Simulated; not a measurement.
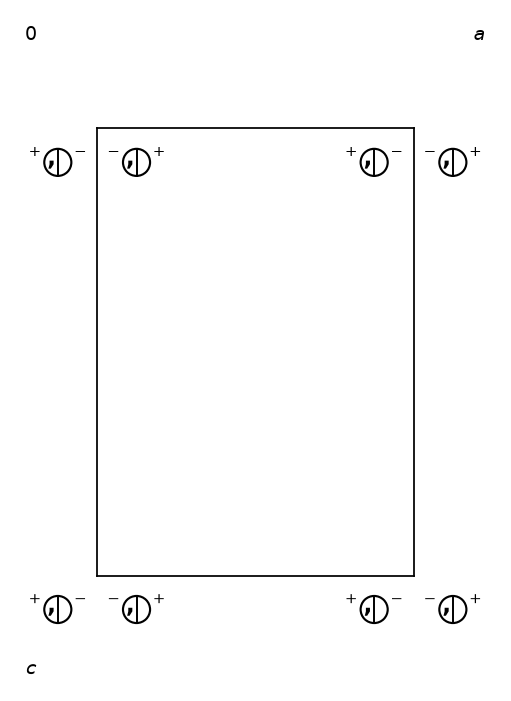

General positions of a space group, projected down b, computed from the operations of a computed or model structure of composition AlGa5N6.

A circle is a general position, a comma marks the mirror image, + and − with a fraction give the height (along the projection axis: ½+ is ½ plus the coordinate, − is its negative), and a split circle stands for two positions above each other.

Which space group is it?

Answer. No. 25, Pmm2; primitive orthorhombic, point group mm2, 4 general positions a cell.

Write the general positions (in any order).

Answer. x, y, z; −x, −y, z; −x, y, z; x, −y, z

A run of the PBE cell relaxation behind this needed 40 s of wall time on 4 threads of Intel Xeon 6975P-C (Granite Rapids). Shared host; development build.
